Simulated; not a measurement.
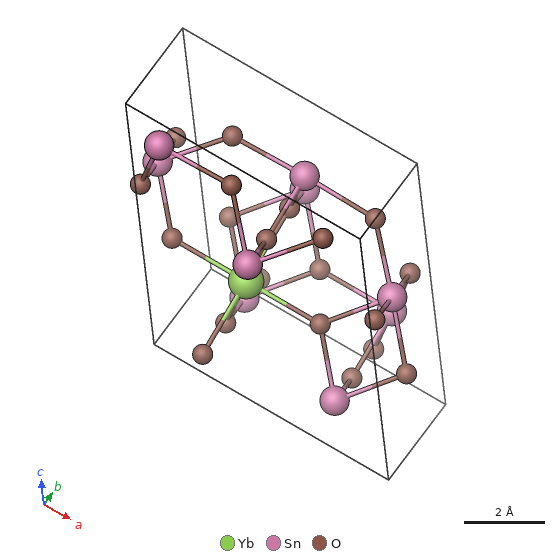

Ball-and-stick model, viewed slightly off an axis. Atoms at the boundary of the supercell (the box) are drawn once for each face, edge or corner they touch. The host is SnO$_{2}$, in a cell of 24 sites, and the cell carries a charge of -2.

> Name the defect and give its surroundings.

Ytterbium on a tin site (a substitutional impurity). It is bonded to six O in a distorted octahedral arrangement at about 2.2 to 2.3 Å.

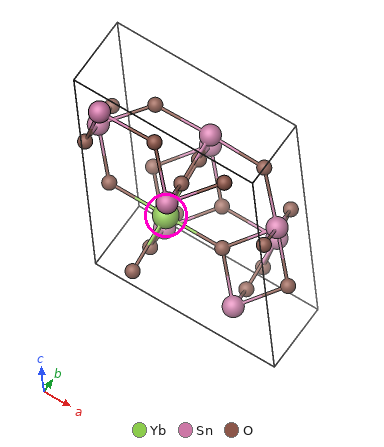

The same cell with a ring at the defect's site.

The atoms were relaxed in the host's cell with DFT PBE+U, scalar-relativistic, plane waves, PAW.

Time and hardware: the PBE+U relaxation behind this (24 atoms in its input) took 48 s on 8 threads of Arm Neoverse V1, with a peak memory of 2.1 GiB. The machine was shared with other jobs. The program was a development build.
